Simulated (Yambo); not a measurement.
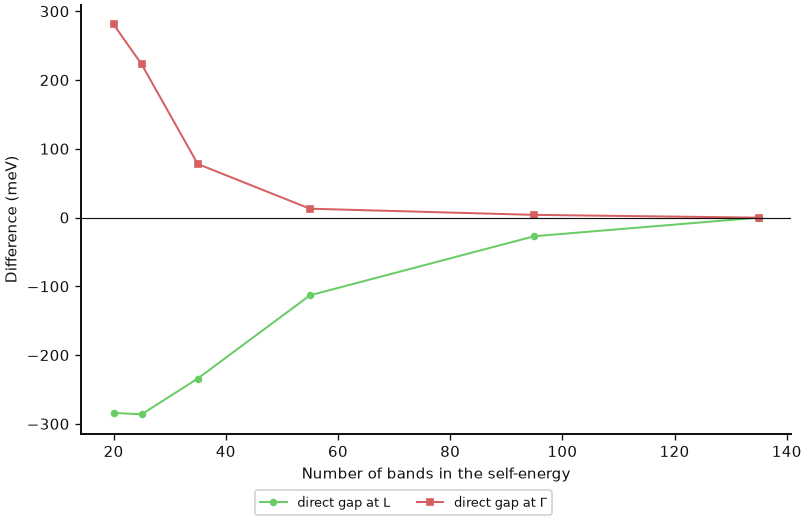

G0W0 gaps of rocksalt PbSe, space group Fm-3m, 2 atoms in the primitive cell (cubic a = 6.121 Å) as the number of bands in the self-energy is raised, all else fixed. The plot shows differences from the last run. Method: PBE, PseudoDojo 0.4.1 SR PBE standard, no spin polarisation, no spin-orbit coupling, 4×4×4 k mesh, 707 eV cutoff, fixed occupations (Yambo); in the last run, G0W0 with frequency dependence of W plasmon pole, bands in the response 135, bands in the self-energy 135, cutoff of the response matrix 6 Ry and cutoff of exchange and Vxc 52 Ry.

> How well are these gaps converged with the number of bands in the self-energy?

The direct gap at L starts −284 meV from the last run and still moves by 27 meV in the last step, from 95 to 135. The direct gap at Γ starts +281 meV from the last run and still moves by 4 meV in the last step, from 95 to 135. This holds at the response cutoff of these runs; a larger one needs more bands.

| number of bands in the self-energy | direct gap at L (eV) | direct gap at Γ (eV) |
| --- | --- | --- |
| 20 | 0.546 | 7.537 |
| 25 | 0.544 | 7.479 |
| 35 | 0.596 | 7.334 |
| 55 | 0.717 | 7.269 |
| 95 | 0.803 | 7.260 |
| 135 | 0.830 | 7.256 |

The k mesh is coarse (spacing up to 0.44 Å⁻¹), so the values aren't converged. The potentials hold a filled d shell without the s and p states of that shell, which can shift GW and Hartree-Fock gaps by tenths of an eV. Spin-orbit coupling is left out, which matters for Pb and Se. The settings that aren't varied aren't converged either.

Run times: 6 timed runs behind this (inputs of 2 atoms) took 10 s to 3.7 min of wall time each (median 18 s), on one thread of Arm Neoverse V1. The hosts were shared with other jobs. The ground-state runs before Yambo's aren't counted.
